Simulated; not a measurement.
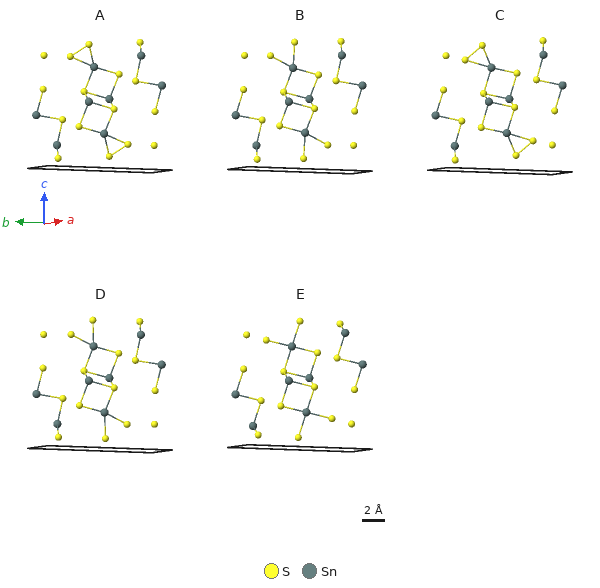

5 geometries from one relaxation of a slab of composition Sn$_{7}$S$_{16}$ (cut from the P-3m1 phase), in shuffled order. The picture is a ball-and-stick view of the cell of the calculation, outlined in the plane, without the vacuum (origin shifted), seen from a free direction.

Case: (2 0 1) slab, atoms relaxed. The slab is the (2 0 1) face of SnS2.

Computed with DFT PBEsol, scalar-relativistic, plane waves, PAW. Set-up: plane-wave cutoff 420 eV; k-point mesh 7 × 3 × 1; occupations gaussian; smearing width 0.05 eV; no spin polarisation; dipole correction; atoms relaxed in a fixed cell; force threshold 0.02 eV/Å; at most 60 steps.

Q: Put them in the order of the run, from the start to the converged end.

A: E, B, D, A, C. They are steps 0, 4, 8, 12, 27, at +4.798 eV per cell of the calculation, +3.052 eV per cell of the calculation, +1.971 eV per cell of the calculation, +0.113 eV per cell of the calculation relative to the last. The largest moves, 1.70 Å, are those of S atoms. By element the largest moves are S 1.70 Å, Sn 0.22 Å. The cell doesn't change. Among the contacts that change: S–S 3.624 → 2.105 Å, S–Sn 2.572 → 2.706 Å, S–Sn 2.572 → 2.455 Å, S–Sn 2.572 → 2.503 Å. New near contacts form, among them: S–S (3.62 → 2.10 Å). Bond angles that change, for instance: S–Sn–S 180.0° → 140.8°, S–Sn–S 90.4° → 127.4°, S–Sn–S 180.0° → 160.5°. Over 23 accepted moves (27 points after the start) the energy falls by 4.798 eV per cell of the calculation. Largest force component: 1.8 eV/Å at the start, 0.013 eV/Å at the end. The line search rejected the trial steps at points 17, 21, 22 of the run, counted from 0. 1 step only repeated the SCF at the same geometry. The run took 33 min on 2 threads of Intel(R) Xeon(R) 6975P-C (Granite Rapids) (shared host), peak memory 2.5 GiB.
